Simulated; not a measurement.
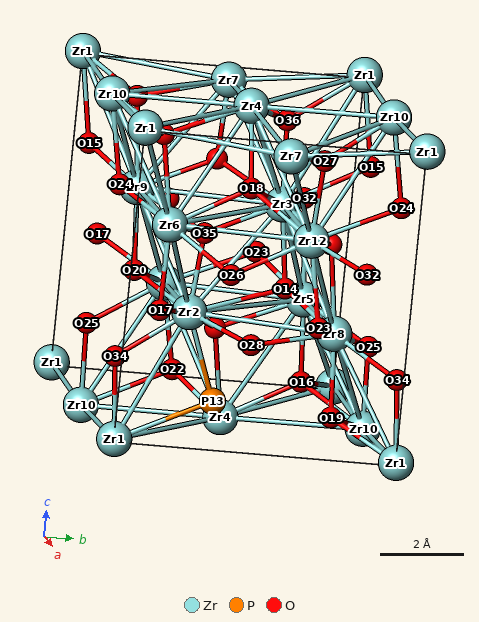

**Figure 1.** The structure as given in the input (ball-and-stick view of the cell of the calculation, seen slightly off an axis; atoms are numbered from 1 in the order of the input).

# Zr$_{12}$PO$_{23}$: one change and its effect

System: Zr$_{12}$PO$_{23}$ (defect cell, 36 atoms in the cell, total charge −1).
Method of run 1: DFT PBE, scalar-relativistic, plane waves, PAW, spin-polarised.

The structure derives from an entry of the Crystallography Open Database. Text and figures count atoms from 1; the logs count them from 0 in places.

## Input file, run 1
```yaml
crystal:
  lattice:
    - [-5.07, 5.07, 0.0]
    - [0.0, 5.07, 5.07]
    - [2.535, 7.605, -5.07]
  atoms:
    - { symbol: Zr, position: [-0.0168363123, 0.0057678239, 0.006341915], spin: 0.2 }
    - { symbol: Zr, position: [0.6838230915, 0.2992397679, 0.3627593826], spin: 0.2 }
    - { symbol: Zr, position: [0.3351145185, 0.6755613062, 0.6519824705] }
    - { symbol: Zr, position: [0.4637974454, 0.4996010781, -0.0133085522], spin: 0.2 }
    - { symbol: Zr, position: [0.1842062405, 0.8205763718, 0.3203457175] }
    - { symbol: Zr, position: [0.8353751631, 0.1627986177, 0.6706797876] }
    - { symbol: Zr, position: [0.0199025668, 0.5204482825, -0.037143785], spin: 0.2 }
    - { symbol: Zr, position: [0.6788483873, 0.8182346396, 0.3315017266] }
    - { symbol: Zr, position: [0.3293281425, 0.1590418498, 0.666497942] }
    - { symbol: Zr, position: [0.4911991813, -0.0019097193, -0.0057150352] }
    - { symbol: Zr, position: [0.1737747935, 0.3251640753, 0.3347646329] }
    - { symbol: Zr, position: [0.8370588827, 0.6659094294, 0.6579912657] }
    - { symbol: P, position: [0.7472337792, 0.3964870151, 0.0995520133], spin: 0.26 }
    - { symbol: O, position: [0.4417212417, 0.687611516, 0.4086597266] }
    - { symbol: O, position: [0.117113939, 0.0259368688, 0.745607252] }
    - { symbol: O, position: [0.2949467507, 0.8122709447, 0.0824300476] }
    - { symbol: O, position: [0.9791318166, 0.1213027723, 0.4279908098] }
    - { symbol: O, position: [0.6400985379, 0.4846230966, 0.7634233577] }
    - { symbol: O, position: [0.8184705505, 0.800961712, 0.0957557417] }
    - { symbol: O, position: [0.4663403471, 0.1441018282, 0.4325080362] }
    - { symbol: O, position: [0.1437465185, 0.4759245815, 0.73647405] }
    - { symbol: O, position: [0.256355267, 0.364543744, 0.078725755] }
    - { symbol: O, position: [0.9707586141, 0.6882529536, 0.4112210364] }
    - { symbol: O, position: [0.6075891711, 0.0272994621, 0.7334997425] }
    - { symbol: O, position: [0.3851743519, 0.0147960094, 0.2326700345] }
    - { symbol: O, position: [0.0307441118, 0.3471028219, 0.5706732927] }
    - { symbol: O, position: [0.7268181571, 0.711584363, 0.8900659468] }
    - { symbol: O, position: [0.8610638521, 0.4841090624, 0.3143214345] }
    - { symbol: O, position: [0.5516412955, 0.8077539435, 0.5864720165] }
    - { symbol: O, position: [0.2009073817, 0.1590942942, 0.9278171933] }
    - { symbol: O, position: [0.3912076443, 0.467625073, 0.2530588035], spin: 0.18 }
    - { symbol: O, position: [0.034900671, 0.8241843395, 0.6097191611] }
    - { symbol: O, position: [0.699755368, 0.1433568788, 0.9259912717] }
    - { symbol: O, position: [0.8735015238, 0.0065477544, 0.245461151] }
    - { symbol: O, position: [0.5470569295, 0.3581765254, 0.5872673857] }
    - { symbol: O, position: [0.2021890291, 0.6949184499, 0.8907514274] }
magnetization:
  spin_polarized: true
total_charge: -1
basis:
  ecutwfc: 420
  fft_grid_basis: typed
kpoints:
  mp_grid: { grid: [2, 2, 2] }
hamiltonian:
  xc: pbe
  pseudopotentials: { kind: paw }
scf:
  occupations: { method: gaussian, width: 0.05 }
output:
  forces: true
  stress: false
  eigenvalues: true
  bader: true
  write_density: true
  volumetric_format: npy
  populations: true
```

Launched with:
```bash
dft run input.yaml --threads 4 --pin off --max-ram 10240MiB --backend cpu --events-out ev --progress --plain --runs-dir out
```

Hardware: 4 threads of Arm Neoverse N1, 98 GiB of memory available, shared host.

## Output, shortened to warnings, some set-up lines, iterations and results (run 1)
```
WARN: the starting moments were not kept: the SCF closed with an absolute magnetisation of 4.0e-6 μB, where they sum to 1.24 μB in size (6 sites). That is at most 0.1 of that sum. Measured as dr2_m measures the in/out step, that magnetisation stands 6.4e-13 eV from none, at or under the dr2_threshold of 1.0e-7 eV: it is no larger than a step whose dr2_m would equal this threshold. The system may …
Basis set: ecut = 420 eV, 7567 PW (Γ), exchange–correlation on 96×96×128 points (8 copies of the dense FFT grid, shifted against one another)
Symmetry: 1 space group operations
k-points: 8
Initial density: superposition of atomic densities (chi_scale 0.1, normalization cell, long waves kept (reshape's long-wave potential 0.36 eV rms))
[...]
SCF iter   1: F=—  HF=-64047.656037 eV  |F-HF|=—  |Δ(HF+E_count)|=         —  Δρ=3.11e-2 (↑2.98e-2 ↓3.11e-2)  dr2=2.31e1  dr2_m=5.67e-2  M=0.000 μB ∫|m|=0.139 μB  β_m=0.30  …
SCF iter   2: F=—  HF=-64048.715783 eV  |F-HF|=—  |Δ(HF+E_count)|=    1.06e0  Δρ=2.24e-2 (↑2.09e-2 ↓2.24e-2)  dr2=1.12e1  dr2_m=2.88e-2  M=0.000 μB ∫|m|=0.116 μB  β_m=0.59  …
SCF iter   3: F=—  HF=-64051.883603 eV  |F-HF|=—  |Δ(HF+E_count)|=    3.17e0  Δρ=7.61e-3 (↑7.61e-3 ↓7.36e-3)  dr2=9.73e-1  dr2_m=7.51e-4  M=0.000 μB ∫|m|=0.034 μB  β_m=0.60  …
SCF iter   4: F=—  HF=-64051.674759 eV  |F-HF|=—  |Δ(HF+E_count)|=   2.09e-1  Δρ=2.96e-3 (↑2.96e-3 ↓2.94e-3)  dr2=1.27e-1  dr2_m=5.51e-5  M=0.000 μB ∫|m|=0.011 μB  β_m=0.77  …
SCF iter   5: F=—  HF=-64051.830967 eV  |F-HF|=—  |Δ(HF+E_count)|=   1.56e-1  Δρ=1.61e-3 (↑1.61e-3 ↓1.60e-3)  dr2=4.23e-2  dr2_m=2.76e-6  M=0.000 μB ∫|m|=0.003 μB  β_m=0.73  …
SCF iter   6: F=—  HF=-64051.832724 eV  |F-HF|=—  |Δ(HF+E_count)|=   1.76e-3  Δρ=5.97e-4 (↑5.93e-4 ↓5.97e-4)  dr2=5.21e-3  dr2_m=3.73e-7  M=0.000 μB ∫|m|=0.001 μB  β_m=0.71  …
SCF iter   7: F=—  HF=-64051.835272 eV  |F-HF|=—  |Δ(HF+E_count)|=   2.55e-3  Δρ=2.28e-4 (↑2.28e-4 ↓2.28e-4)  dr2=7.81e-4  dr2_m=1.91e-7  M=0.000 μB ∫|m|=0.001 μB  β_m=0.77  …
SCF iter   8: F=—  HF=-64051.836126 eV  |F-HF|=—  |Δ(HF+E_count)|=   8.54e-4  Δρ=1.34e-4 (↑1.34e-4 ↓1.32e-4)  dr2=2.10e-4  dr2_m=3.25e-8  M=0.000 μB ∫|m|=0.000 μB  β_m=0.73  …
SCF iter   9: F=—  HF=-64051.836223 eV  |F-HF|=—  |Δ(HF+E_count)|=   9.73e-5  Δρ=3.19e-5 (↑3.18e-5 ↓3.19e-5)  dr2=1.33e-5  dr2_m=9.66e-9  M=0.000 μB ∫|m|=0.000 μB  β_m=0.79  …
SCF iter  10: F=—  HF=-64051.836017 eV  |F-HF|=—  |Δ(HF+E_count)|=   2.06e-4  Δρ=1.42e-5 (↑1.42e-5 ↓1.39e-5)  dr2=2.41e-6  dr2_m=9.05e-10  M=0.000 μB ∫|m|=0.000 μB  β_m=0.80  …
SCF iter  11: F=—  HF=-64051.836019 eV  |F-HF|=—  |Δ(HF+E_count)|=   1.86e-6  Δρ=8.13e-6 (↑8.13e-6 ↓8.09e-6)  dr2=8.26e-7  dr2_m=1.34e-10  M=0.000 μB ∫|m|=0.000 μB  β_m=0.70  …
SCF iter  12: F=—  HF=-64051.836019 eV  |F-HF|=—  |Δ(HF+E_count)|=   2.14e-7  Δρ=2.18e-6 (↑2.11e-6 ↓2.18e-6)  dr2=5.77e-8  dr2_m=2.45e-11  M=0.000 μB ∫|m|=0.000 μB  β_m=0.72  …
SCF iter  13: F=-64051.836019 eV  HF=-64051.836019 eV  |F-HF|=1.67e-10  |Δ(HF+E_count)|=   3.29e-8  Δρ=9.64e-7 (↑9.64e-7 ↓9.31e-7)  dr2=1.57e-8  dr2_m=4.00e-12  M=0.000 μB …
SCF 1 converged in 13 iterations: F = -64051.836019 eV  dr2 = 1.57e-8
WARN: the starting moments were not kept: the SCF closed with an absolute magnetisation of 4.0e-6 μB, where they sum to 1.24 μB in size (6 sites). That is at most 0.1 of that sum. Measured as dr2_m measures the in/out step, that magnetisation stands 6.4e-13 eV from none, at or under the …
SCF converged after 13 iterations
Magnetization: 0.0000 μB (144.0000 up, 144.0000 down)
Absolute magnetization: 0.0000 μB (∫|ρ↑−ρ↓|, with the PAW one-centre terms)
Spin contamination: 0.0000 ħ² per cell (⟨S²⟩ above its minimum at these occupations)
[...]
```

The input of run 2 differs as follows (lines with − go, lines with + come):
```diff
-total_charge: -1
```

How does run 2 compare with run 1?

The total energies belong to different systems, so their difference says nothing on which is more stable or more accurate. The gap on the mesh goes from 1.16 to 0.53 eV. The net moment of the cell goes from 0.00 to 1.00 μB. The largest force goes from 2.779 to 0.024 eV/Å. A charged cell is computed with a uniform neutralising background, so its energy and pressure depend on the cell and aren't those of a real crystal. The number of SCF iterations is the same.

## Output, shortened to warnings, some set-up lines, iterations and results (run 2)
```
Basis set: ecut = 420 eV, 7567 PW (Γ), exchange–correlation on 96×96×128 points (8 copies of the dense FFT grid, shifted against one another)
Symmetry: 1 space group operations
k-points: 8
Initial density: superposition of atomic densities (chi_scale 0.1, normalization cell, long waves kept (reshape's long-wave potential 0.36 eV rms))
[...]
SCF iter   1: F=—  HF=-64064.075831 eV  |F-HF|=—  |Δ(HF+E_count)|=         —  Δρ=3.23e-2 (↑3.14e-2 ↓3.23e-2)  dr2=2.02e1  dr2_m=9.90e-2  M=0.999 μB ∫|m|=1.046 μB  β_m=0.30  …
SCF iter   2: F=—  HF=-64064.060074 eV  |F-HF|=—  |Δ(HF+E_count)|=   1.58e-2  Δρ=2.20e-2 (↑2.18e-2 ↓2.20e-2)  dr2=9.23e0  dr2_m=5.73e-2  M=1.000 μB ∫|m|=1.047 μB  β_m=0.55  …
SCF iter   3: F=—  HF=-64066.418278 eV  |F-HF|=—  |Δ(HF+E_count)|=    2.36e0  Δρ=7.43e-3 (↑7.43e-3 ↓7.22e-3)  dr2=1.03e0  dr2_m=4.60e-3  M=1.000 μB ∫|m|=1.056 μB  β_m=0.60  …
SCF iter   4: F=—  HF=-64066.401651 eV  |F-HF|=—  |Δ(HF+E_count)|=   1.66e-2  Δρ=2.94e-3 (↑2.94e-3 ↓2.90e-3)  dr2=1.09e-1  dr2_m=1.75e-3  M=1.000 μB ∫|m|=1.069 μB  β_m=0.75  …
SCF iter   5: F=—  HF=-64066.495511 eV  |F-HF|=—  |Δ(HF+E_count)|=   9.39e-2  Δρ=1.50e-3 (↑1.39e-3 ↓1.50e-3)  dr2=3.48e-2  dr2_m=1.02e-4  M=1.000 μB ∫|m|=1.072 μB  β_m=0.72  …
SCF iter   6: F=—  HF=-64066.499559 eV  |F-HF|=—  |Δ(HF+E_count)|=   4.05e-3  Δρ=5.25e-4 (↑5.25e-4 ↓4.99e-4)  dr2=3.81e-3  dr2_m=1.51e-5  M=1.000 μB ∫|m|=1.073 μB  β_m=0.74  …
SCF iter   7: F=—  HF=-64066.501731 eV  |F-HF|=—  |Δ(HF+E_count)|=   2.17e-3  Δρ=2.67e-4 (↑2.62e-4 ↓2.67e-4)  dr2=1.03e-3  dr2_m=2.84e-6  M=1.000 μB ∫|m|=1.073 μB  β_m=0.71  …
SCF iter   8: F=—  HF=-64066.502334 eV  |F-HF|=—  |Δ(HF+E_count)|=   6.02e-4  Δρ=9.91e-5 (↑8.99e-5 ↓9.91e-5)  dr2=9.91e-5  dr2_m=2.97e-6  M=1.000 μB ∫|m|=1.073 μB  β_m=0.82  …
SCF iter   9: F=—  HF=-64066.502262 eV  |F-HF|=—  |Δ(HF+E_count)|=   7.13e-5  Δρ=3.34e-5 (↑3.34e-5 ↓3.30e-5)  dr2=1.33e-5  dr2_m=2.08e-7  M=1.000 μB ∫|m|=1.073 μB  β_m=0.85  …
SCF iter  10: F=—  HF=-64066.502275 eV  |F-HF|=—  |Δ(HF+E_count)|=   1.26e-5  Δρ=2.68e-5 (↑2.67e-5 ↓2.68e-5)  dr2=9.30e-6  dr2_m=8.90e-9  M=1.000 μB ∫|m|=1.073 μB  β_m=0.70  …
SCF iter  11: F=—  HF=-64066.502274 eV  |F-HF|=—  |Δ(HF+E_count)|=   1.06e-6  Δρ=4.51e-6 (↑4.30e-6 ↓4.51e-6)  dr2=2.15e-7  dr2_m=3.63e-9  M=1.000 μB ∫|m|=1.073 μB  β_m=0.80  …
SCF iter  12: F=—  HF=-64066.502274 eV  |F-HF|=—  |Δ(HF+E_count)|=   4.99e-7  Δρ=1.88e-6 (↑1.65e-6 ↓1.88e-6)  dr2=3.97e-8  dr2_m=8.79e-10  M=1.000 μB ∫|m|=1.073 μB  β_m=0.84  …
SCF iter  13: F=-64066.502274 eV  HF=-64066.502274 eV  |F-HF|=1.35e-8  |Δ(HF+E_count)|=   2.69e-8  Δρ=1.26e-6 (↑1.26e-6 ↓1.24e-6)  dr2=2.19e-8  dr2_m=2.75e-11  M=1.000 μB …
SCF 1 converged in 13 iterations: F = -64066.502274 eV  dr2 = 2.19e-8
SCF converged after 13 iterations
Magnetization: 1.0000 μB (144.0000 up, 143.0000 down)
Absolute magnetization: 1.0779 μB (∫|ρ↑−ρ↓|, with the PAW one-centre terms)
Spin contamination: 0.0030 ħ² per cell (⟨S²⟩ above its minimum at these occupations)
Per-site moments (μB) at R_I (Å): [(0.007803568266663438, 0.8667143522190529), (0.015911160710591017, 0.8272729051550664), (0.001077056350051221, 0.8379692345841177), (0.018193845242737094, 0.8271410344875146), (0.0011993482131003963, 0.8379757484582714), (0.000568196338217838, 0.8640996291956562), …
Free energy (F): -64066.502274 eV
Harris-Foulkes:  -64066.502274 eV  (|F-HF|=1.35e-8)
Internal energy: -64066.502274 eV  (E = F + TS)
E sigma→0 (E₀):  -64066.502274 eV
Fermi energy:    14.195295 eV
--- Per-component energies (eV) ---
  E_band       = -593.799458
  E_kinetic    = 8213.945323
  E_local      = -13730.497247  (includes V_loc(G=0)·N_el)
  E_nonlocal   = 2051.576196
  E_hartree    = 4617.010427
  E_xc         = -3747.994533
  E_vxc        = -4583.260190  (∫ρ·V_xc dr)
  E_paw        = -39644.862275  (= ΣΔE_a)
  E_vpaw       = -1779.646786  (= ΣTr[D̂ρ^β])
  E_aug_tail   = 0.057433  (compensation charges beyond the density's cutoff)
  E_ewald      = -21825.737598
  E_smearing   = -0.000000  (= −TS)
  E_closure    = 0.000000  (closes the sum)
  Σ components = -64066.502274   (vs F -64066.502274, Δ=0.00e0)
[...]
```

## The two runs side by side

| quantity | run 1 | run 2 |
| --- | --- | --- |
| outcome | converged | converged |
| free energy per atom (eV) | −1779.2177 | −1779.6251 |
| gap on the mesh (eV) | 1.16 | 0.53 |
| net moment of the cell (μB) | 0.00 | 1.00 |
| absolute moment of the cell (μB) | 0.00 | 1.08 |
| largest force (eV/Å) | 2.779 | 0.024 |
| SCF iterations | 13 | 13 |
| irreducible k-points | 8 | 8 |
| plane waves at Γ | 7567 | 7567 |
| wall time (shared host) | 3.3 min | 3.3 min |

For run 1: Warnings: some starting moments were not kept.
